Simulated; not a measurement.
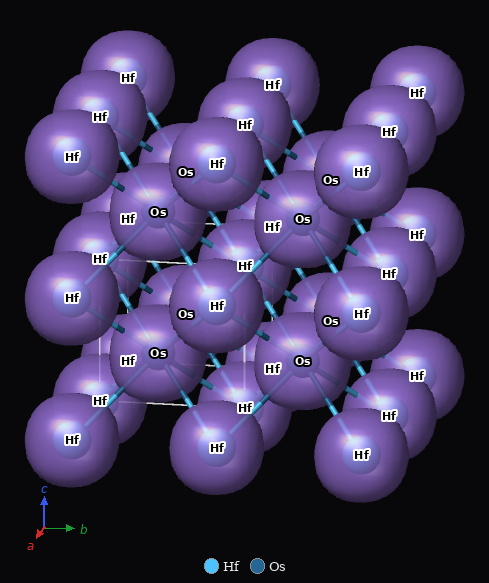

The picture shows: HfOs. Isosurface of the valence pseudo-density at 0.6 e/Å³ (purple), seen slightly off an axis. Sticks mark near contacts.

Space group Pm-3m; changed on purpose from its base cell (volume × 0.94); computed pressure about 17 GPa in this cell; computed without spin polarisation.

Theory: DFT r2SCAN, scalar-relativistic, plane waves, PAW.

Core electrons are frozen (PAW), and the valence fields are smoothed inside the atomic spheres.

What does this surface tell about the bonding?

Answer. At this value the density breaks into separate islands; it holds about 80 % of the electrons treated as valence (semicore included). It bridges none of the near contacts. It is pinched off along the shortest Hf–Os (2.75 Å) contacts. On the grid the lowest density along these lines, outside the cores, is 0.36 e/Å³ (Hf–Os, 2.75 Å).

Does the calculation give a band gap?

Answer. It has no gap at the Fermi level at this level of theory.

Time and hardware: the r2SCAN single point behind this (2 atoms in its input) took 28 s (wall time) on one thread of Arm Neoverse N1, with a peak memory of 0.44 GiB. The host was shared, and the program was a development build.
